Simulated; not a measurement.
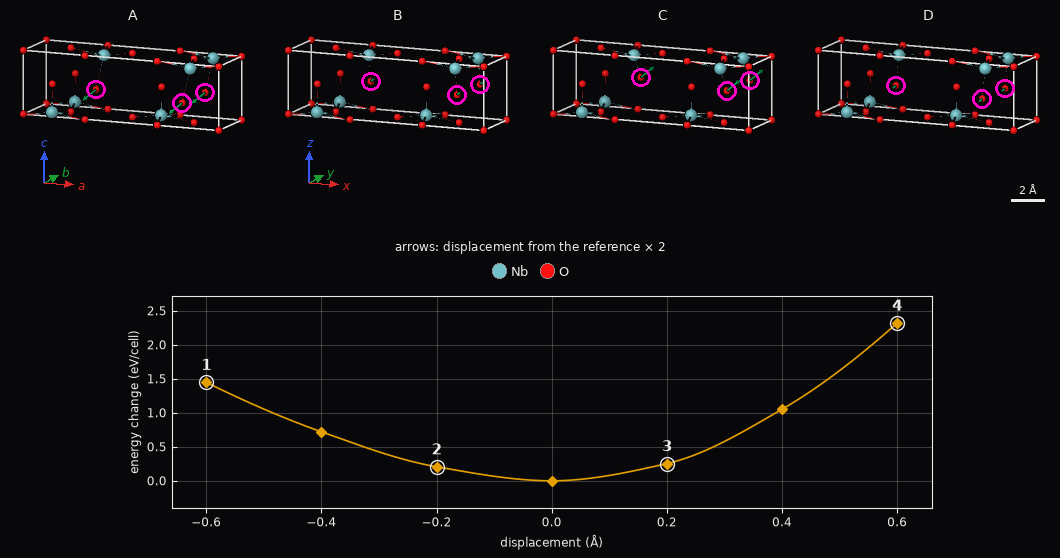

A crystal of Nb$_{2}$O$_{5}$ (C2/m): an O atom (one in each cell of 7 atoms) is moved along Cartesian [1 1 1], all else fixed. The frames are shuffled; the numbered points of the plot belong to them. Style: ball-and-stick. Shown: the conventional cell (2 times the calculation's cell), slightly off an axis. The ringed atoms are those of the scanned coordinate. Green arrows: displacements from the reference. Lengths and directions refer to the drawn axes.

Theory: DFT r2SCAN, scalar-relativistic, plane waves, PAW. (plane-wave cutoff 500 eV; k-point mesh 6 × 6 × 6; occupations gaussian; smearing width 0.05 eV; no spin polarisation). Energies (free energies at the smearing named) are counted from the relaxed crystal.

Match the frames to the points.

Point 1 is frame A (the displacement −0.60 Å, 1.45 eV/cell); 2 is frame D (the displacement −0.20 Å, 0.21 eV/cell); 3 is frame B (the displacement 0.20 Å, 0.25 eV/cell); 4 is frame C (the displacement 0.60 Å, 2.32 eV/cell). Of the computed points the lowest is at the displacement 0.00 Å, 0.00 eV/cell. At the ends of the scan the energy is 1.45 eV/cell (−0.60 Å) and 2.32 eV/cell (0.60 Å). The curvature at zero is about 11 eV/Å². The well is lopsided: at ±0.60 Å the energy is 1.6 times higher on the positive side. At the highest point the shortest interatomic distance is 1.51 Å, against 1.77 Å in the reference. The distortion takes the space group from C2/m to P1.

Cost: 7 of the runs behind this (r2SCAN single point; inputs of 7 atoms) took 17 to 49 s of wall time each (median 36 s), on 2 threads of Intel Xeon Platinum 8259CL (Skylake/Cascade Lake). Launch command: `dft run input.yaml --threads 2 --pin off --max-ram 5120MiB --backend cpu --events-out ev --progress --plain --runs-dir out`. The hosts were shared, and the program was a development build.
